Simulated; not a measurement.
InGaAs2 and related structures: several calculations on one system

**1. Relaxation**

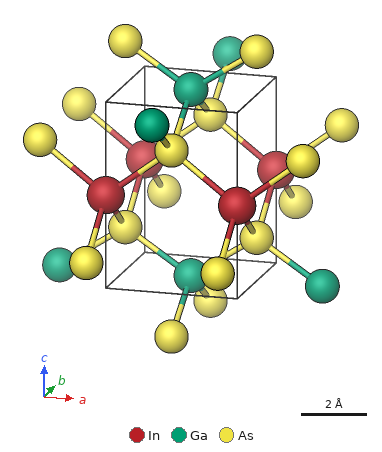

Starting structure of crystalline InGaAs2 (set up in P-4m2). Style: ball-and-stick. Shown: the cell of the calculation, slightly off an axis.

These are results of an electronic-structure code, DFT PBE, scalar-relativistic, plane waves, PAW, not measurements.

Input file:
```yaml
crystal:
  lattice:
    - [4.2250012014, 0.0, 0.0]
    - [0.0, 4.2250012014, 0.0]
    - [0.0, 0.0, 5.962148]
  atoms:
    - { symbol: In, position: [0.0, 0.0, 0.5] }
    - { symbol: Ga, position: [0.5, 0.5, 0.0] }
    - { symbol: As, position: [0.5, 0.0, 0.768475] }
    - { symbol: As, position: [0.0, 0.5, 0.231525] }
basis:
  ecutwfc: 420
kpoints:
  mp_grid: { grid: [10, 10, 8] }
hamiltonian:
  xc: pbe
scf:
  occupations: { method: gaussian, width: 0.1 }
output:
  forces: true
  stress: true
  eigenvalues: true
  write_density: true
  write_potential: true
  elf: true
  volumetric_format: npy
relax:
  adjacent_minimum: "off"
  f_tol: 0.005
  max_steps: 80
  cell: { stress_tol: 0.05 }
```

Launched with:
```bash
dft run input.yaml --threads 1 --pin off --max-ram 2560MiB --backend cpu --events-out ev --progress --plain --runs-dir out
```

### What does the optimiser find from here?

Over 2 accepted moves (3 points after the start) the energy falls by 0.3 meV per atom. Largest force component: 0.055 eV/Å at the start, 0.004 eV/Å at the end. Pressure: −0.05 GPa at the start and 0.00 GPa at the end. At 1 point the geometry stayed and the basis and grid were re-selected for the new cell (energy shift of less than 0.05 meV per atom at most each time). The largest moves relative to the cell, 0.005 Å, are those of As3 and As4. As3 goes along +c. In and Ga stay in place. Cell: a = b 4.225 → 4.209 Å (−0.4 %), c 5.962 → 6.000 Å (+0.6 %). Volume −0.1 %. Some distances before and after: Ga2–As3 2.524 → 2.519 Å. The space group stays P-4m2 (No. 115). Cost: 2.4 min on 1 thread of Intel(R) Xeon(R) Processor @ 2.70GHz, with other jobs on the host, peak memory 0.61 GiB.

History of the run:

```
step  E − E(0), meV/atom  largest force component, eV/Å  pressure, GPa  volume, Å³/atom                      note
   0                0.00                         0.0546          -0.05           26.607                          
   1               -0.27                         0.0310          -0.08           26.607                          
   2               -0.31                         0.0040           0.00           26.573                          
   3               -0.30                         0.0040           0.00           26.573  same geometry, new basis
```

**2. Relaxation**

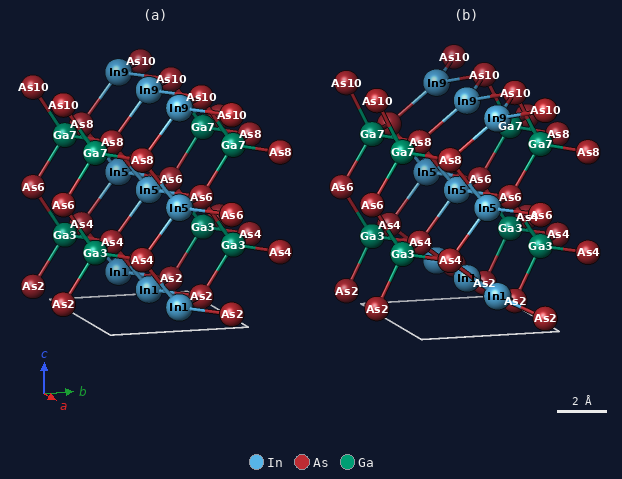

The structure of a slab of composition In3Ga2As5 (cut from the P-4m2 phase) before (left) and after (right) a relaxation, at one scale.

Style: ball-and-stick. Shown: the 2 × 1 repeat of the cell, outlined in the plane, without the vacuum, slightly off an axis.

Case: (1 0 0) slab, atoms relaxed. The slab is the (1 0 0) face of InGaAs2.

All numbers below come from DFT PBE, scalar-relativistic, plane waves, PAW.

The input:
```yaml
crystal:
  lattice:
    - [4.2090815489, 0.0, 0.0]
    - [0.0, 5.9997409577, 0.0]
    - [0.0, 0.0, 23.4181630978]
  atoms:
    - { symbol: In, position: [0.0, 0.5, 0.3202642312] }
    - { symbol: As, position: [0.5, 0.7692714417, 0.3202642312] }
    - { symbol: Ga, position: [0.5, 0.0, 0.4101321156] }
    - { symbol: As, position: [0.0, 0.2307285583, 0.4101321156] }
    - { symbol: In, position: [0.0, 0.5, 0.5] }
    - { symbol: As, position: [0.5, 0.7692714417, 0.5] }
    - { symbol: Ga, position: [0.5, 0.0, 0.5898678844] }
    - { symbol: As, position: [0.0, 0.2307285583, 0.5898678844] }
    - { symbol: In, position: [0.0, 0.5, 0.6797357688] }
    - { symbol: As, position: [0.5, 0.7692714417, 0.6797357688] }
basis:
  ecutwfc: 420
kpoints:
  mp_grid: { grid: [8, 6, 1] }
hamiltonian:
  xc: pbe
scf:
  occupations: { method: gaussian, width: 0.1 }
output:
  forces: true
  eigenvalues: true
  write_density: true
  write_potential: true
  elf: true
  volumetric_format: npy
relax:
  adjacent_minimum: "off"
  f_tol: 0.02
  max_steps: 60
efield:
  axis: 3
  dipole_correction: true
  ramp_width: 0.04
```

Launched with:
```bash
dft run input.yaml --threads 1 --pin off --max-ram 2560MiB --backend cpu --events-out ev --progress --plain --runs-dir out
```

Summarise the run.

Over 4 geometry steps the energy falls by 1.077 eV per cell of the calculation. The largest force component goes from 0.92 to 0.016 eV/Å. The largest moves relative to the layer's centre, 0.55 Å, are those of In1 and In9. In9 goes at 34° to the normal (−c side). By element the largest moves are In 0.55 Å, As 0.21 Å, Ga 0.17 Å. The lattice vectors keep their values. Near-neighbour distances that change, for instance: In1–As2 2.653 → 2.617 Å, As8–In9 2.653 → 2.628 Å, As4–In5 2.653 → 2.677 Å, As2–Ga3 2.519 → 2.501 Å. Bond angles that change, for instance: In1–As2–Ga3 109.6° → 91.3°, In1–As4–In5 105.0° → 90.8°, As2–In1–As4 111.8° → 125.2°. Cost: 12 min on 1 thread of Intel(R) Xeon(R) Processor @ 2.70GHz (shared host), peak memory 1.2 GiB.

**3. Scan**

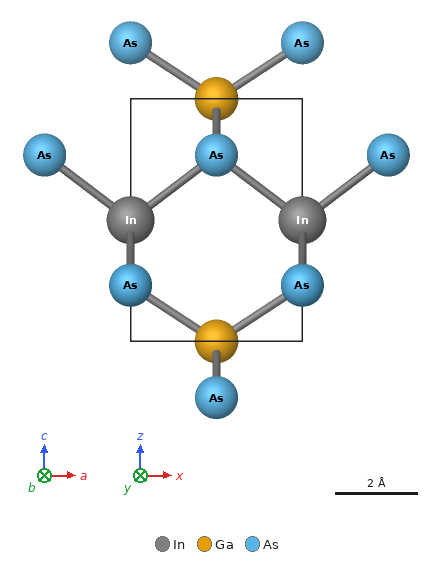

Energy scan for crystalline InGaAs2 (P-4m2), in which the ratio of the cell's length along z to its lengths across, counted as 1 for the reference, is changed at fixed volume (a c/a path), with the atoms kept at their fractional coordinates. x, y and z are the Cartesian axes of the input. The picture shows the reference cell. The picture is a ball-and-stick view of the cell of the calculation, seen along the b axis.

These are results of DFT PBEsol, scalar-relativistic, plane waves, PAW, not measurements. Set-up: plane-wave cutoff 420 eV; k-point mesh 12 × 12 × 10; occupations gaussian; smearing width 0.15 eV; no spin polarisation. Energies (free energies at the smearing named) are counted from the cell as listed in its source, which wasn't relaxed.

The input:
```yaml
crystal:
  lattice:
    - [4.2250012014, 0.0, 0.0]
    - [0.0, 4.2250012014, 0.0]
    - [0.0, 0.0, 5.962148]
  atoms:
    - { symbol: In, position: [0.0, 0.0, 0.5] }
    - { symbol: Ga, position: [0.5, 0.5, 0.0] }
    - { symbol: As, position: [0.5, 0.0, 0.768475] }
    - { symbol: As, position: [0.0, 0.5, 0.231525] }
basis:
  ecutwfc: 420
kpoints:
  mp_grid: { grid: [12, 12, 10] }
hamiltonian:
  xc: pbesol
scf:
  occupations: { method: gaussian, width: 0.15 }
output:
  forces: true
  stress: true
  eigenvalues: true
  write_density: true
  write_potential: true
  elf: true
  volumetric_format: npy
```

Command:
```bash
dft run input.yaml --threads 1 --pin off --max-ram 2560MiB --backend cpu --events-out ev --progress --plain --runs-dir out
```

Give the energy at each point (the relative ratio: 0.80, 0.85, 0.92, 0.96, 1.00, 1.05, 1.10, 1.20).

Answer.
```tsv
axial ratio over its reference value	E − E(ref) (meV/atom)
0.80	97.3
0.85	57.7
0.92	18.6
0.96	5.6
1.00	0.0
1.05	3.9
1.10	20.3
1.20	89.1
```

Of the computed points the lowest is at the relative ratio 1.00, 0.0 meV/atom. The end points stand at 97.3 meV/atom (0.80) and 89.1 meV/atom (1.20). The unrelaxed reference is under a pressure of −2.7 GPa. The distortion keeps the space group P-4m2. At the relative ratio 0.80 the cell of the drawing goes a 4.225 → 4.551 Å, b 4.225 → 4.551 Å, c 5.962 → 5.138 Å.

As a plot:

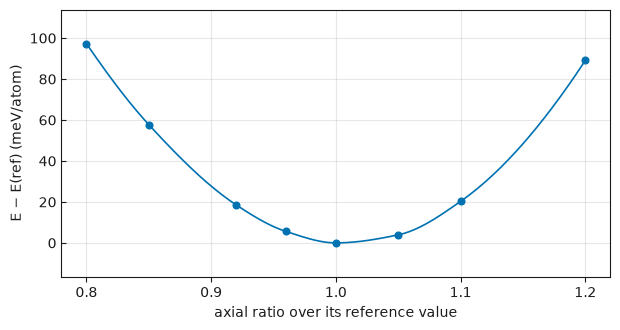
